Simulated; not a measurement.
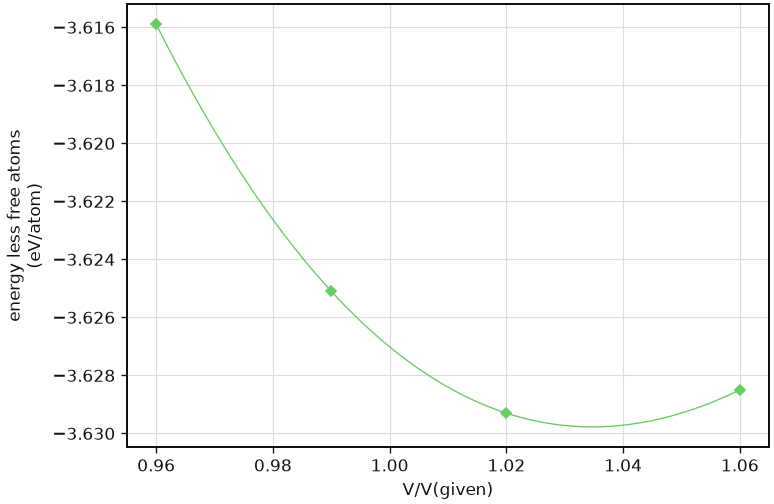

The figure shows the energy less free atoms against V/V(given) for RbCl, space group Pm-3m (No. 221).

Cell as given: a = 3.742 Å, b = 3.742 Å, c = 3.742 Å, α = 90.00°, β = 90.00°, γ = 90.00°; 2 atoms.

Computed with an electronic-structure code: periodic Kohn-Sham DFT of a crystal at fixed atoms, scaled to the stated factor times the given cell, energy less spherical unpolarised free atoms. Level: LDA.

- method: all-electron LAPW
- relativity: scalar
- k mesh: 7×7×7
- occupations: Fermi–Dirac
- smearing width: 0.02 eV
- basis error target: 0.25 (meV/atom)
- nucleus: Gaussian

V(given) is 26.20 Å³/atom.

Where is the energy less free atoms lowest, and are there other minima?

The lowest computed point is at V/V(given) 1.02 (−3.6293 eV/atom), and no other minimum shows.

Time and hardware: 4 timed runs behind this (inputs of 2 atoms) took 7 to 7.1 s of wall time each, on one thread of Arm Neoverse V1. The hosts were shared, so the times are rough. The program was a development build.
